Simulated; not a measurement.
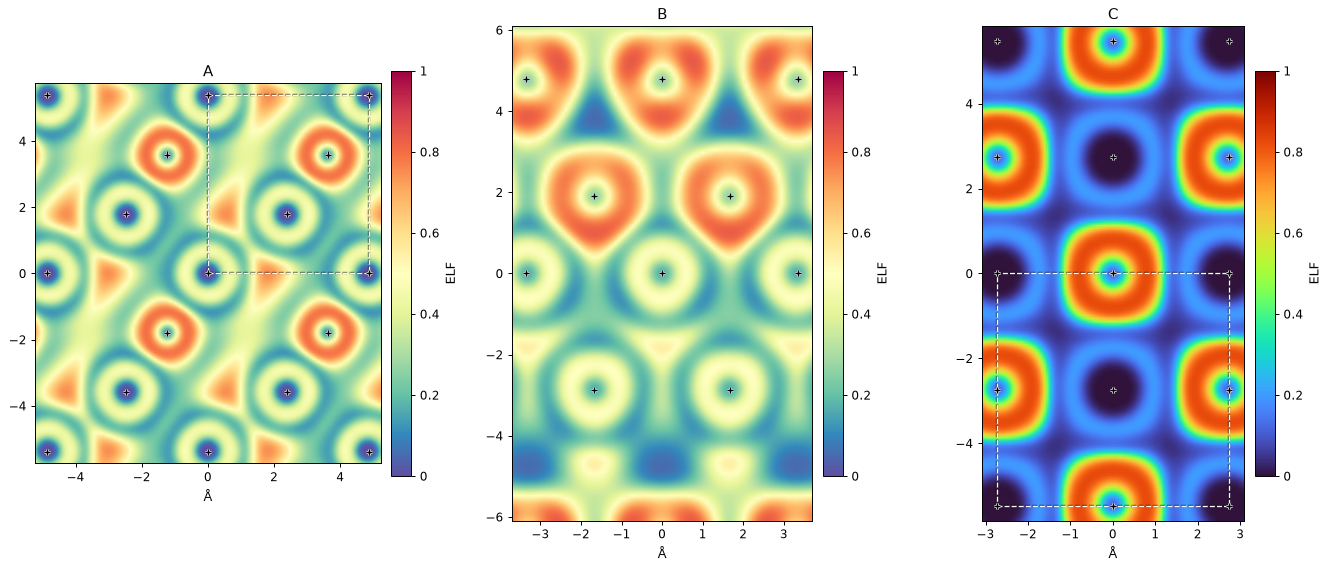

The electron localisation function of 3 systems, each on a plane through atoms (crosses mark nuclei in the plane).

All numbers below come from an electronic-structure code, Kohn-Sham DFT of a periodic cell, PBEsol, all-electron PAW datasets made for the crystal.

System 1: AgCl, the (100) plane of the conventional cell. Space group Fm-3m.

```
Ag Cl
1.0
     5.47000    0.00000    0.00000
     0.00000    5.47000    0.00000
     0.00000    0.00000    5.47000
Ag Cl
4 4
Direct
  0.00000 0.00000 0.00000
  0.50000 0.50000 0.00000
  0.50000 0.00000 0.50000
  0.00000 0.50000 0.50000
  0.50000 0.00000 0.00000
  0.00000 0.50000 0.00000
  0.00000 0.00000 0.50000
  0.50000 0.50000 0.50000
```

System 2: Ta2N, the (110) plane of the conventional cell. Space group P-3m1; a cell that goes back to a database of computed crystals (as listed there, or changed since), not necessarily the ambient phase; computed pressure about −9 GPa in this cell.

```
Ta N
1.0
     3.11286    0.00000    0.00000
    -1.55643    2.69582    0.00000
     0.00000    0.00000    4.86984
Ta N
2 1
Direct
  0.33333 0.66667 0.25471
  0.66667 0.33333 0.74529
  0.00000 0.00000 0.00000
```

System 3: NbP, the (100) plane of the conventional cell. Space group I4₁md; a cell that goes back to a database of computed crystals (as listed there, or changed since), not necessarily the ambient phase; computed pressure about −6 GPa in this cell.

```yaml
crystal:
  lattice:
    - [0.00000, 3.34985, 0.00000]
    - [3.34985, 0.00000, 0.00000]
    - [0.00000, 0.00000, -11.48022]
  atoms:
    - { symbol: Nb, position: [0.00000, 0.50000, 0.75012] }
    - { symbol: Nb, position: [0.50000, 0.00000, 0.25012] }
    - { symbol: Nb, position: [0.00000, 0.00000, 0.50012] }
    - { symbol: Nb, position: [0.50000, 0.50000, 0.00012] }
    - { symbol: P, position: [0.50000, 0.00000, 0.66725] }
    - { symbol: P, position: [0.00000, 0.50000, 0.16725] }
    - { symbol: P, position: [0.00000, 0.00000, 0.91725] }
    - { symbol: P, position: [0.50000, 0.50000, 0.41725] }
```

> Match each panel to its system.

Panel A is system 2, Ta2N: the plane holds Ta and N. Ta–N (2.18 Å): the ELF peaks at about 0.80 in the valence shell of N, 0.6 Å from its nucleus, and drops to about 0.20 between the two atoms: no shared electron pair shows on this line. Panel B is system 3, NbP: the plane holds Nb and P. Nb–P (2.55 Å): the ELF peaks at about 0.80 in the valence shell of P, 0.8 Å from its nucleus, and is about 0.40 at the midpoint. Panel C is system 1, AgCl: the plane holds Ag and Cl. Ag–Cl (2.73 Å): the ELF peaks at about 0.80 in the valence shell of Cl, 0.8 Å from its nucleus, and drops to about 0.15 between the two atoms (no localised pair shows between them).

Run times: 3 timed runs behind this (inputs of 2 to 4 atoms) took 10 to 30 s of wall time each, on 1 to 2 threads of AMD EPYC 7R43 (Zen 3) or Arm Neoverse V2. For example: PBEsol band structure, 10 s on one thread. Launch command of the longest: `dft run input.yaml --threads 2 --pin off --max-ram 8192MiB --backend cpu --events-out ev --progress --plain --runs-dir out`. The hosts were shared, and the program was a development build.
